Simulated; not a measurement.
System: Si on a slab of content AlP.

Starting cell:
```xyz
8
Lattice="3.8739 0.0000 0.0000 0.0000 5.4785 0.0000 0.0000 0.0000 22.8108" Properties=species:S:1:pos:R:3 pbc="T T T"
Al    1.9369    2.7393    8.5000
P     0.0000    1.3696    8.5000
Al    0.0000    0.0000   10.4369
P     1.9369    4.1089   10.4369
Al    1.9369    2.7353   12.4495
P     0.0000    1.3815   12.3856
Al    0.0000   -0.3834   13.8842
P     1.9369    3.9731   14.4584
```

Input of one of the runs behind the figure:
```
crystal:
  lattice:
    - [3.8738995426, 0.0, 0.0]
    - [0.0, 5.4785212724, 0.0]
    - [0.0, 0.0, 24.8108493139]
  atoms:
    - { symbol: Al, position: [0.5, 0.5, 0.342592061] }
    - { symbol: P, position: [0.0, 0.25, 0.342592061] }
    - { symbol: Al, position: [0.0, 0.0, 0.4206607215] }
    - { symbol: P, position: [0.5, 0.75, 0.4206607215] }
    - { symbol: Al, position: [0.5, 0.4992802467, 0.5017736325] }
    - { symbol: P, position: [0.0, 0.2521663799, 0.4992058109] }
    - { symbol: Al, position: [0.0, -0.0699879965, 0.5596037956] }
    - { symbol: P, position: [0.5, 0.7252105069, 0.5827488351] }
    - { symbol: Si, position: [0.5, 0.1950781713, 0.5674329548], spin: 2.0 }
basis:
  ecutwfc: 500
kpoints:
  mp_grid: { grid: [7, 5, 1] }
hamiltonian:
  xc: r2scan
scf:
  occupations: { method: gaussian, width: 0.05 }
output:
  forces: true
  eigenvalues: true
  populations: true
  write_density: true
  write_potential: true
  elf: true
  volumetric_format: npy
magnetization:
  spin_polarized: true
relax:
  adjacent_minimum: "off"
  f_tol: 0.03
  max_steps: 70
  constraints: [{ sites: [0, 1, 2, 3] }]
efield:
  axis: 3
  dipole_correction: true
  ramp_width: 0.04
```

Launched with:
```bash
dft run input.yaml --threads 2 --pin off --max-ram 5120MiB --backend cpu --events-out ev --progress --plain --runs-dir out
```

Computed with an electronic-structure code: adsorption at several starting sites on a slab cut from the named crystal, one adsorbate a surface cell, the lower planes held, the adsorption energy counts from the clean slab and the free, spin-polarised adsorbate, negative where bound, plane waves with PAW datasets, Γ-centred k mesh. Level: r2SCAN, collinear spin.

```json
{"setting": "crystal formula", "value": "AlP"}
{"setting": "crystal space group number", "value": "216"}
{"setting": "Miller index h", "value": "1"}
{"setting": "Miller index k", "value": "1"}
{"setting": "Miller index l", "value": "0"}
{"setting": "top plane", "value": "AlP"}
{"setting": "bottom plane", "value": "AlP"}
{"setting": "planes", "value": "4"}
{"setting": "surface cell", "value": "(1, 1)"}
{"setting": "slab thickness as cut", "value": "5.81 Å"}
{"setting": "vacuum", "value": "17 Å"}
{"setting": "surface area", "value": "21.22 Å²"}
{"setting": "wave cutoff", "value": "500 eV"}
{"setting": "k mesh", "value": "7×5×1"}
{"setting": "occupations", "value": "Gaussian"}
{"setting": "smearing width", "value": "0.05 eV"}
{"setting": "boundary", "value": "dipole corrected"}
{"setting": "adsorbate", "value": "Si"}
```

Sites are named by a rule of distances and placed in fractions of the cell vectors a and b; the slab's top layers relax too; key: 1 = top site at (0.50, 0.72); 2 = hollow site at (0.50, 0.20); 3 = bridge site at (0.75, 0.33).

Predict the adsorption energy of each starting site.

The adsorbate slid sideways from no. 1 (by 1.4 Å) and no. 2 (by 0.9 Å). Among these starts the lowest is no. 3, at −3.135 eV; the next, no. 2, is 0.033 eV higher.

| starting site | adsorption energy (eV) | height over highest slab atom (Å) | lateral move (Å) | dipole change (e Å) |
| --- | --- | --- | --- | --- |
| no. 1 | −2.896 | 1.696 | 1.45 | −0.002 |
| no. 2 | −3.102 | 0.959 | 0.90 | 0.040 |
| no. 3 | −3.135 | 0.230 | 0.25 | 0.046 |

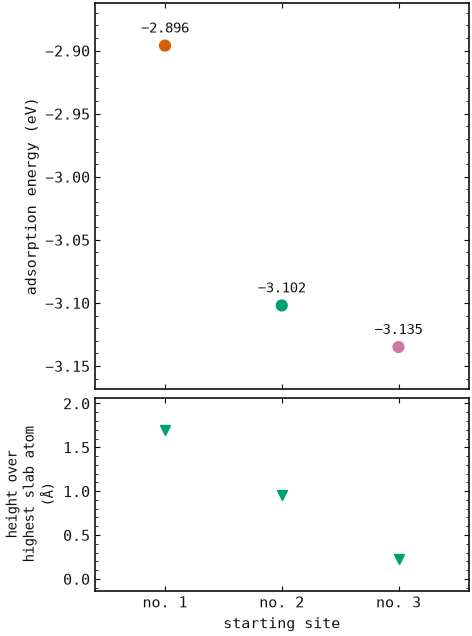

Limits of the calculation: a crossing between the sampled k points may be missed; odd k mesh can miss points on the zone edge; starting moments lost; state may not be the lowest; xc potential rough in thin density.

Cost: 4 timed runs behind this (r2SCAN relaxation; inputs of 8 to 9 atoms) took 75 s to 21 min of wall time each, on 2 threads of Intel Xeon 6975P-C (Granite Rapids) or Intel Xeon at 2.7 GHz. The hosts were shared, so the times are rough. The program was a development build.
